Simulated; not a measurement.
AlNi: several calculations on one system

## 1. Relaxation

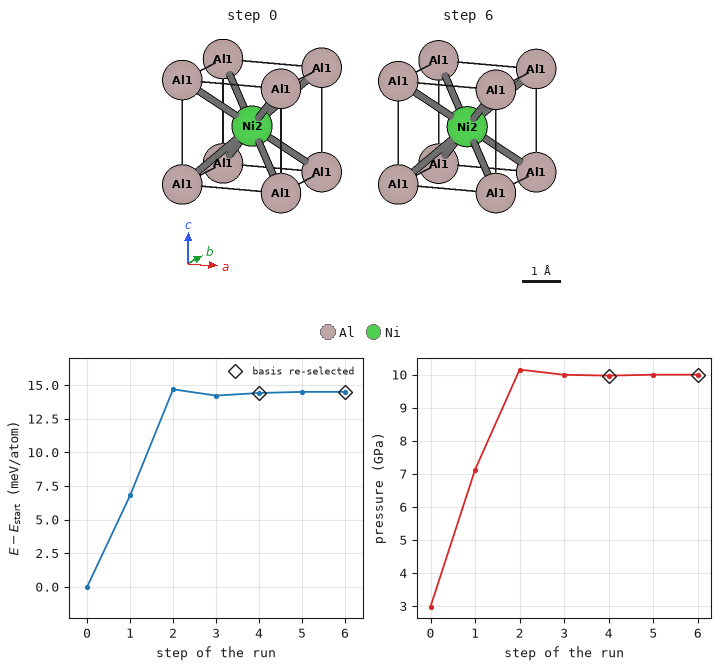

First and last geometry of a relaxation of a crystal of AlNi (set up in P4/mmm), with the history of the run. A ball-and-stick model of the cell of the calculation, seen slightly off an axis.

Case: relaxed at 10 GPa.

All numbers below come from DFT LDA, scalar-relativistic, plane waves, PAW. Settings: plane-wave cutoff 420 eV; k-point mesh 16 × 16 × 14; occupations fermi dirac; smearing width 0.15 eV; target pressure 10 GPa; no spin polarisation; cell and atoms relaxed; force threshold 0.001 eV/Å; at most 60 steps.

Q: Read the history and describe the run.

A: It converged. No atom moves by more than 0.005 Å relative to the cell. Cell: a = b 2.818 → 2.787 Å (−1.1 %), c 2.820 → 2.790 Å (−1.1 %). Volume −3.2 %. Among the contacts that change: Al1–Ni2 2.441 → 2.414 Å. The space group stays Pm-3m (No. 221). After 4 accepted moves (6 points after the start) the energy has risen by 14.5 meV per atom. With the target pressure of 10 GPa, the enthalpy E + pV changes by −8.2 meV per atom. All forces vanish by symmetry, so only the cell relaxes. The pressure goes from 2.99 to 10.00 GPa. The SCF was repeated twice at an unchanged geometry on a basis and grid sized afresh for the cell, which shifted the energy by 0.2 meV per atom at most.

## 2. Relaxation

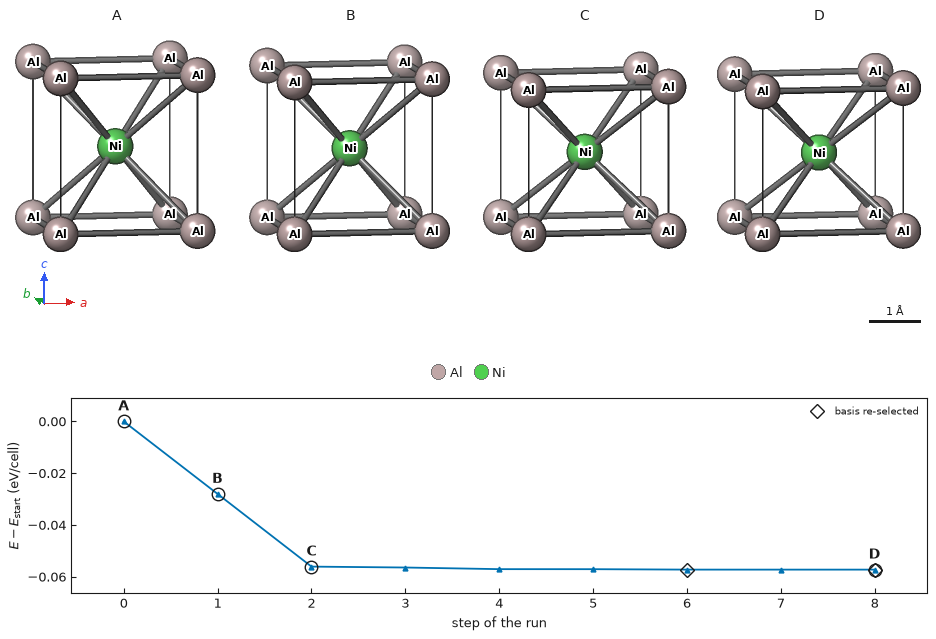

Frames of a relaxation of solid AlNi (set up in Cmmm), marked on the history of the run. A ball-and-stick model of the cell of the calculation, seen slightly off an axis.

Theory: DFT LDA, scalar-relativistic, plane waves, PAW. Settings: plane-wave cutoff 420 eV; k-point mesh 16 × 16 × 14; occupations gaussian; smearing width 0.1 eV; no spin polarisation; cell and atoms relaxed; force threshold 0.005 eV/Å; at most 80 steps.

What happens along the run?

Answer. The energy falls by 57.2 meV per cell of the calculation in 6 accepted moves (8 points after the start). All forces vanish by symmetry, so only the cell relaxes. The pressure goes from −5.09 to 0.00 GPa. The SCF was repeated twice at an unchanged geometry on a basis and grid sized afresh for the cell, which shifted the energy by 0.2 meV per cell of the calculation at most. No atom moves by more than 0.005 Å relative to the cell. The volume changes by −3.2 %, with a = b 2.752 → 2.829 Å (+2.8 %), c 3.099 → 2.840 Å (−8.4 %), γ 90.4° → 90.0°. Some distances before and after: Al–Al 2.752 → 2.829 Å, Ni–Ni 2.752 → 2.829 Å, Al–Ni 2.493 → 2.453 Å. Within 0.06 Å the space group is P4/mmm at the start and Pm-3m at the end; at a tighter tolerance small leftover displacements or strains of the cell lower it. From step 0 to 1: volume −1.7 %, energy −28.0 meV per cell of the calculation. From step 1 to 2: volume −1.6 %, energy −28.1 meV per cell of the calculation. From step 2 to 8: volume +0.1 %, energy −1.2 meV per cell of the calculation.

| step | E − E(0), meV/atom | pressure, GPa | volume, Å³/atom | note |
| --- | --- | --- | --- | --- |
| 0 | 0.00 | -5.09 | 11.736 |  |
| 1 | -14.00 | -2.40 | 11.538 |  |
| 2 | -28.03 | 0.23 | 11.349 |  |
| 3 | -28.20 | 0.09 | 11.354 |  |
| 4 | -28.52 | -0.01 | 11.360 |  |
| 5 | -28.53 | 0.01 | 11.359 |  |
| 6 | -28.61 | 0.04 | 11.359 | same geometry, new basis |
| 7 | -28.61 | 0.00 | 11.362 |  |
| 8 | -28.61 | 0.00 | 11.362 | same geometry, new basis |

## 3. Scan

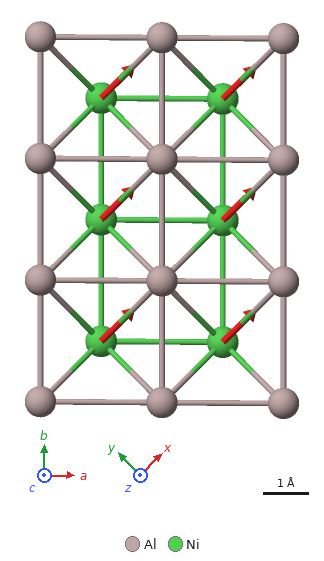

Energy scan for crystalline AlNi (Cmmm), in which the whole Ni sublattice is shifted rigidly, along Cartesian [1 0 0], all else fixed. The picture shows the reference cell. The red arrows give the direction of positive displacement. Style: ball-and-stick. Shown: the cell of the calculation, repeated 2 × 3 × 3 with one cell outlined, along the c axis.

Method: DFT r2SCAN, scalar-relativistic, plane waves, PAW. Set-up: plane-wave cutoff 500 eV; k-point mesh 18 × 18 × 16; occupations gaussian; smearing width 0.15 eV; no spin polarisation. Energies (free energies at the smearing named) are counted from the cell as listed in its source, which wasn't relaxed.

```
Al Ni
1.0
     1.93869   -1.95319    0.00000
     1.93869    1.95319    0.00000
     0.00000    0.00000    3.09943
Al Ni
1 1
Direct
  0.00000 0.00000 0.00000
  0.50000 0.50000 0.50000
```

**Predict the energy profile (the displacement: −0.1000, −0.0750, −0.0500, −0.0250, 0.0000, 0.0250, 0.0500, 0.0625, 0.0750, 0.0875, 0.1000 Å).**

```csv
displacement (Å),ΔE (meV/cell)
−0.1000,31.2
−0.0750,17.5
−0.0500,7.8
−0.0250,1.9
0.0000,0.0
0.0250,1.9
0.0500,7.8
0.0625,12.2
0.0750,17.5
0.0875,23.9
0.1000,31.2
```

Points that are alike by symmetry were computed once.

Of the computed points the lowest is at the displacement 0.00 Å, 0.0 meV/cell. The curvature at zero is about 6.2 eV/Å² per cell. The well is symmetric. At the highest point the shortest interatomic distance is 2.40 Å, against 2.48 Å in the reference. The distortion takes the space group from Cmmm to Amm2.

Wall-clock times with 2 atoms in the input, where recorded: LDA cell relaxation (2 runs), 83 s to 1.8 min each; r2SCAN single point (7 runs), 91 s to 2.9 min each. They ran on one thread of AMD EPYC 7R13 (Zen 3) or Intel Xeon at 2.5 GHz (Skylake/Cascade Lake). Launch command of the longest: `dft run input.yaml --threads 1 --pin off --max-ram 2560MiB --backend cpu --events-out ev --progress --plain --runs-dir out`. This isn't a like-for-like benchmark. The hosts were shared, so the times are rough. The program was a development build.
